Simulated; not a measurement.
# Two runs on HfO2

System: HfO2 (P4₂/mnm, 6 atoms in the cell).
Method of the first run: Kohn-Sham DFT of a periodic cell, BLYP with D4, built-in PAW, no spin polarisation.

The structure derives from a Materials Project entry. Text and figures count atoms from 1; the logs count them from 0 in places.

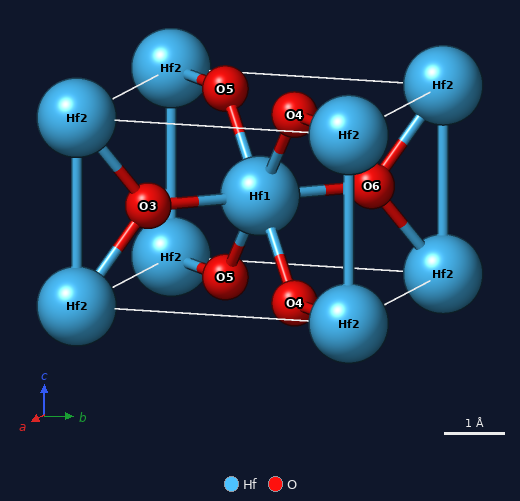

The input geometry (ball-and-stick view of the cell of the calculation, seen slightly off an axis; atoms are numbered from 1 in the order of the input). Near neighbours in the crystal (not all of them lie inside the picture): Hf has 2 Hf at 3.21 Å and 6 O at 2.08 Å; O has 3 Hf at 2.08 Å.

**Input file, the first run**
```yaml
crystal:
  lattice:
    - [4.81353299, 0.0, 0.0]
    - [0.0, 4.81353299, 0.0]
    - [0.0, 0.0, 3.20541541]
  atoms:
    - { symbol: Hf, position: [0.5, 0.5, 0.5] }
    - { symbol: Hf, position: [0.0, 0.0, 0.0] }
    - { symbol: O, position: [0.80504488, 0.19495512, 0.5] }
    - { symbol: O, position: [0.69495512, 0.69495512, 0.0] }
    - { symbol: O, position: [0.30504488, 0.30504488, 0.0] }
    - { symbol: O, position: [0.19495512, 0.80504488, 0.5] }
hamiltonian:
  xc: blyp
  pseudopotentials: { kind: paw }
  dispersion: d4
kpoints:
  mp_grid: { grid: [6, 6, 8] }
scf:
  occupations: { method: fermi_dirac, width: 0.05 }
output:
  forces: true
  stress: true
  eigenvalues: true
relax:
  f_tol: 0.01
  max_steps: 40
  cell: { stress_tol: 0.05 }
```

Command:
```bash
dft run input.yaml --threads 2 --pin off --max-ram 5632MiB --backend cpu --events-out ev --progress --plain --runs-dir out
```

Hardware: 2 threads of Intel Xeon @ 2.70GHz, 189 GiB of memory available, shared host.

**Output, shortened to warnings, some set-up lines, iterations and results (the first run)**
```
Basis set: ecut = 420 eV, 1439 PW (Γ), exchange–correlation on 72×72×48 points (8 copies of the dense FFT grid, shifted against one another)
Symmetry: 16 space group operations
k-points: 50 of 288
Initial density: superposition of atomic densities (neutral atoms: chi_scale 0, normalization atom), corrected by the library's trained network
[...]
SCF iter   1: F=—  HF=-33781.116032 eV  |F-HF|=—  |Δ(HF+E_count)|=         —  Δρ=2.19e-2  dr2=2.64e-1  ethr=1.77e-3  ⟨swp⟩=5.5  Hψ=7470  notcnv=0  defer=7
SCF iter   2: F=—  HF=-33781.046922 eV  |F-HF|=—  |Δ(HF+E_count)|=   6.91e-2  Δρ=3.28e-3  dr2=5.23e-3  ethr=3.47e-4  ⟨swp⟩=2.1  Hψ=4478  notcnv=0  defer=92
SCF iter   3: F=—  HF=-33781.045825 eV  |F-HF|=—  |Δ(HF+E_count)|=   1.10e-3  Δρ=1.02e-3  dr2=5.42e-4  ethr=6.88e-6  ⟨swp⟩=2.0  Hψ=3704  notcnv=0  defer=92
SCF iter   4: F=—  HF=-33781.046053 eV  |F-HF|=—  |Δ(HF+E_count)|=   2.28e-4  Δρ=6.08e-4  dr2=2.14e-4  ethr=7.13e-7  ⟨swp⟩=2.2  Hψ=4121  notcnv=0  defer=92
SCF iter   5: F=—  HF=-33781.046157 eV  |F-HF|=—  |Δ(HF+E_count)|=   1.03e-4  Δρ=9.40e-5  dr2=6.54e-6  ethr=2.82e-7  ⟨swp⟩=2.0  Hψ=3042  notcnv=0  defer=92
[... 45 lines ...]
SCF iter   4: F=—  HF=-33781.117684 eV  |F-HF|=—  |Δ(HF+E_count)|=   9.38e-8  Δρ=2.07e-6  dr2=2.03e-9  ethr=2.71e-11  ⟨swp⟩=2.0  Hψ=4173  notcnv=0
SCF iter   5: F=—  HF=-33781.117684 eV  |F-HF|=—  |Δ(HF+E_count)|=   2.95e-8  Δρ=5.32e-7  dr2=3.84e-10  ethr=2.67e-12  ⟨swp⟩=2.0  Hψ=3961  notcnv=0
SCF iter   6: F=-33781.117684 eV  HF=-33781.117684 eV  |F-HF|=7.28e-12  |Δ(HF+E_count)|=  5.09e-11  Δρ=9.75e-8  dr2=8.25e-12  ethr=1.00e-12  ⟨swp⟩=3.4  Hψ=9452  notcnv=0
SCF 7 converged in 6 iterations: F = -33781.117684 eV  dr2 = 8.25e-12
relax step   7: F+E_penalty+E_count = -33781.11768369 eV  Δ(F+E_penalty+E_count) = -6.861e-4 eV  max|allowed force component| = 1.284e-4 eV/Å  Δτ_max = 0.0000 Å  P = +0.019 …
basis re-selected at this cell: Δ(F+E_penalty+E_count) = -6.861e-4 eV, ΔP = +0.006 GPa vs the last step (what re-selecting the basis moved, of the pressure what is left beyond the Pulay correction that the steps carried, after the strain that the cell walked since its last selection, with what the …
SCF converged after 6 iterations
Free energy (F): -33781.117684 eV
Harris-Foulkes:  -33781.117684 eV  (|F-HF|=7.28e-12)
Internal energy: -33781.117684 eV  (E = F + TS)
E sigma→0 (E₀):  -33781.117684 eV
Fermi energy:    14.335959 eV
--- Per-component energies (eV) ---
  E_band       = -132.668055
  E_kinetic    = 1541.113733
  E_local      = -13142.926921  (includes V_loc(G=0)·N_el)
  E_nonlocal   = -2293.676354
  E_hartree    = 5973.155267
  E_xc         = -887.053410
  E_vxc        = -894.429620  (∫ρ·V_xc dr)
  E_paw        = -14553.080401  (= ΣΔE_a)
  E_vpaw       = 2710.930302  (= ΣTr[D̂ρ^β])
  E_aug_tail   = 0.010162  (compensation charges beyond the density's cutoff)
  E_ewald      = -10416.935201
  E_disp       = -1.898841  (pairwise vdW)
  E_core_change = 0.174282  (= ΣΔE_core)
  E_smearing   = -0.000000  (= −TS)
  E_closure    = 0.000000  (closes the sum)
  Σ components = -33781.117684   (vs F -33781.117684, Δ=0.00e0)
--- Forces (eV/Å), atoms counted from 1 ---
  atom   1  Hf     0.00000000     0.00000000     0.00000000
  atom   2  Hf    -0.00000000     0.00000000     0.00000000
  atom   3  O      0.00012839    -0.00012839     0.00000000
  atom   4  O     -0.00012839    -0.00012839     0.00000000
  atom   5  O      0.00012839     0.00012839     0.00000000
  atom   6  O     -0.00012839     0.00012839     0.00000000
  max |Σ_I F_I| component: 3.47e-18 eV/Å
--- Stress (GPa, compression-positive) ---
        0.029641       0.000000       0.000000
        0.000000       0.029641       0.000000
        0.000000       0.000000      -0.003660
  P = ⅓ Tr σ = 0.0185 GPa (0.185 kbar)
--- Relaxed structure (5 steps of the walk, 5 accepted, 2 SCFs on fresh bases) ---
  F+E_penalty+E_count = -33781.11768369 eV   max|allowed force component| = 1.284e-4 eV/Å   (the final SCF, on the basis selected at the relaxed cell)
  cell:  # Å, volume = 77.0499 Å³
    - [4.8751178788683704, 1.685113850296286e-33, 0.0]
    - [1.7953871492931798e-33, 4.8751178788683704, 0.0]
    - [0.0, 0.0, 3.2419158878286383]
  atoms:
[...]
```

For the second run the input was changed thus:
```diff
-  dispersion: d4
+  dispersion: d3bj
```

What does this change do to the results?

The total energies belong to different models, so their difference says nothing on which is more stable or more accurate. The volume per atom goes from 12.84 to 12.77 Å³. The number of SCF iterations is the same.

**Output, shortened to warnings, some set-up lines, iterations and results (the second run)**
```
Basis set: ecut = 420 eV, 1439 PW (Γ), exchange–correlation on 72×72×48 points (8 copies of the dense FFT grid, shifted against one another)
Symmetry: 16 space group operations
k-points: 50 of 288
Initial density: superposition of atomic densities (neutral atoms: chi_scale 0, normalization atom), corrected by the library's trained network
[...]
SCF iter   1: F=—  HF=-33782.006816 eV  |F-HF|=—  |Δ(HF+E_count)|=         —  Δρ=2.19e-2  dr2=2.64e-1  ethr=1.77e-3  ⟨swp⟩=5.5  Hψ=7470  notcnv=0  defer=7
SCF iter   2: F=—  HF=-33781.937706 eV  |F-HF|=—  |Δ(HF+E_count)|=   6.91e-2  Δρ=3.28e-3  dr2=5.23e-3  ethr=3.47e-4  ⟨swp⟩=2.1  Hψ=4478  notcnv=0  defer=92
SCF iter   3: F=—  HF=-33781.936608 eV  |F-HF|=—  |Δ(HF+E_count)|=   1.10e-3  Δρ=1.02e-3  dr2=5.42e-4  ethr=6.88e-6  ⟨swp⟩=2.0  Hψ=3704  notcnv=0  defer=92
SCF iter   4: F=—  HF=-33781.936837 eV  |F-HF|=—  |Δ(HF+E_count)|=   2.28e-4  Δρ=6.08e-4  dr2=2.14e-4  ethr=7.13e-7  ⟨swp⟩=2.2  Hψ=4121  notcnv=0  defer=92
SCF iter   5: F=—  HF=-33781.936940 eV  |F-HF|=—  |Δ(HF+E_count)|=   1.03e-4  Δρ=9.40e-5  dr2=6.54e-6  ethr=2.82e-7  ⟨swp⟩=2.0  Hψ=3042  notcnv=0  defer=92
[... 45 lines ...]
SCF iter   4: F=—  HF=-33781.990736 eV  |F-HF|=—  |Δ(HF+E_count)|=   7.43e-8  Δρ=1.73e-6  dr2=1.29e-9  ethr=1.76e-11  ⟨swp⟩=2.0  Hψ=4197  notcnv=0
SCF iter   5: F=—  HF=-33781.990736 eV  |F-HF|=—  |Δ(HF+E_count)|=   2.60e-8  Δρ=4.39e-7  dr2=2.56e-10  ethr=1.70e-12  ⟨swp⟩=2.0  Hψ=4107  notcnv=0
SCF iter   6: F=-33781.990736 eV  HF=-33781.990736 eV  |F-HF|=0.00e0  |Δ(HF+E_count)|=  1.46e-11  Δρ=1.19e-7  dr2=9.47e-12  ethr=1.00e-12  ⟨swp⟩=4.8  Hψ=8580  notcnv=0
SCF 7 converged in 6 iterations: F = -33781.990736 eV  dr2 = 9.47e-12
relax step   7: F+E_penalty+E_count = -33781.99073573 eV  Δ(F+E_penalty+E_count) = -5.417e-4 eV  max|allowed force component| = 1.784e-5 eV/Å  Δτ_max = 0.0000 Å  P = +0.015 …
basis re-selected at this cell: Δ(F+E_penalty+E_count) = -5.417e-4 eV, ΔP = +0.005 GPa vs the last step (what re-selecting the basis moved, of the pressure what is left beyond the Pulay correction that the steps carried, after the strain that the cell walked since its last selection, with what the …
SCF converged after 6 iterations
Free energy (F): -33781.990736 eV
Harris-Foulkes:  -33781.990736 eV  (|F-HF|=0.00e0)
Internal energy: -33781.990736 eV  (E = F + TS)
E sigma→0 (E₀):  -33781.990736 eV
Fermi energy:    14.433340 eV
--- Per-component energies (eV) ---
  E_band       = -124.802964
  E_kinetic    = 1542.045211
  E_local      = -13112.016074  (includes V_loc(G=0)·N_el)
  E_nonlocal   = -2293.519596
  E_hartree    = 5961.473478
  E_xc         = -887.292862
  E_vxc        = -894.749099  (∫ρ·V_xc dr)
  E_paw        = -14553.331615  (= ΣΔE_a)
  E_vpaw       = 2710.479288  (= ΣTr[D̂ρ^β])
  E_aug_tail   = 0.010193  (compensation charges beyond the density's cutoff)
  E_ewald      = -10436.747508
  E_disp       = -2.786244  (pairwise vdW)
  E_core_change = 0.174282  (= ΣΔE_core)
  E_smearing   = -0.000000  (= −TS)
  E_closure    = 0.000000  (closes the sum)
  Σ components = -33781.990736   (vs F -33781.990736, Δ=0.00e0)
--- Forces (eV/Å), atoms counted from 1 ---
  atom   1  Hf     0.00000000    -0.00000000     0.00000000
  atom   2  Hf     0.00000000    -0.00000000     0.00000000
  atom   3  O     -0.00001784     0.00001784     0.00000000
  atom   4  O      0.00001784     0.00001784     0.00000000
  atom   5  O     -0.00001784    -0.00001784     0.00000000
  atom   6  O      0.00001784    -0.00001784     0.00000000
  max |Σ_I F_I| component: 1.73e-18 eV/Å
--- Stress (GPa, compression-positive) ---
        0.019409       0.000000       0.000000
        0.000000       0.019409       0.000000
        0.000000       0.000000       0.004933
  P = ⅓ Tr σ = 0.0146 GPa (0.146 kbar)
--- Relaxed structure (5 steps of the walk, 5 accepted, 2 SCFs on fresh bases) ---
  F+E_penalty+E_count = -33781.99073573 eV   max|allowed force component| = 1.784e-5 eV/Å   (the final SCF, on the basis selected at the relaxed cell)
  cell:  # Å, volume = 76.6374 Å³
    - [4.865249990040911, 1.895322326509115e-34, 0.0]
    - [1.895322326509115e-34, 4.865249990040911, 0.0]
    - [0.0, 0.0, 3.237652652921743]
  atoms:
[...]
```

**The two runs side by side**

| quantity | the first run | the second run |
| --- | --- | --- |
| outcome | converged | converged |
| free energy per atom (eV) | −5630.1863 | −5630.3318 |
| gap on the mesh (eV) | 3.91 | 3.92 |
| pressure (GPa) | 0.02 | 0.01 |
| volume per atom (Å³) | 12.84 | 12.77 |
| largest force (eV/Å) | 0.000 | 0.000 |
| SCF iterations | 41 | 41 |
| irreducible k-points | 50 | 50 |
| wall time (shared host) | 58 s | 56 s |

For both runs: Points of doubt noted for this run: forces on files of another functional. Spin–orbit coupling is left out, which matters for Hf.
